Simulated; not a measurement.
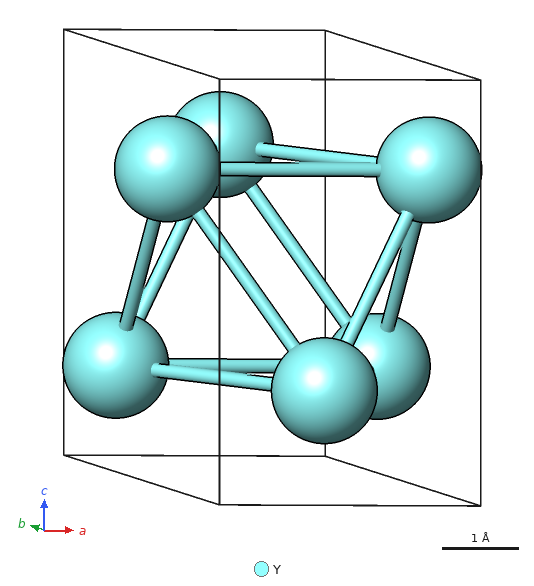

Ball-and-stick drawing of the structure, looking slightly off an axis. The conventional unit cell is outlined; an atom on or near a face, edge or corner is repeated at each equivalent position.

Unit-cell dimensions: a = 3.68 Å, b = 6.38 Å, c = 5.70 Å, α = 90.00°, β = 92.29°, γ = 90.00°.

Question: Count the atoms in the cell.

Answer: 4 (yttrium), counting shared atoms by their share.

Question: Which Bravais lattice does it have?

Answer: Base-centred monoclinic.

Question: Identify the space group.

Answer: C2/c (No. 15), with Y on 4e.

It derives from a structure as deposited in the Crystallography Open Database. The cell was then strained or its atoms displaced on purpose. The atoms were relaxed in a fixed cell with DFT r2SCAN, scalar-relativistic, plane waves, PAW.

Timing: the r2SCAN relaxation behind this (2 atoms in its input) needed 4.3 min (wall time) on one thread of Arm Neoverse V2, with a peak memory of 1.6 GiB. The host was shared, and the program was a development build.
